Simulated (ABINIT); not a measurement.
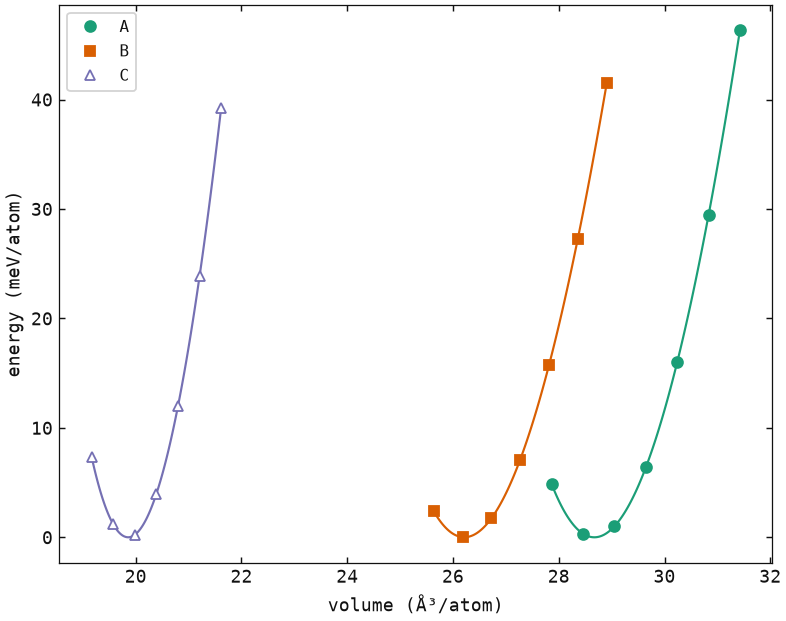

The plot gives the computed energy against volume, with one curve for each compound, for ScAs, SnSe and YSb (all in space group Fm-3m (No. 225)). The labels are replaced by letters.

Method: plane-wave DFT, no spin polarisation; energies at scaled volumes of the given cell, shape and fractions fixed, counted from the fit's minimum, third-order Birch-Murnaghan fit (ABINIT 10.8.3). Level: PBEsol.

k mesh 8×8×8; occupations Fermi–Dirac; smearing width 0.05 eV; potentials JTH PAW PBE v2.0 sp.

Question: Which letter stands for which compound?

Answer: A: YSb; B: SnSe; C: ScAs.

Keep in mind: pressures at fixed basis lie under the slope of the energies; the cutoff is too low for a sound stress, which is left out (SnSe).

Time and hardware: 3 timed runs behind this (PBEsol equation of state; inputs of 2 atoms) needed 83 s to 2.1 min of wall time each, on one thread of Arm Neoverse V1 or Arm Neoverse V2. The hosts were shared with other jobs, which can slow a run.
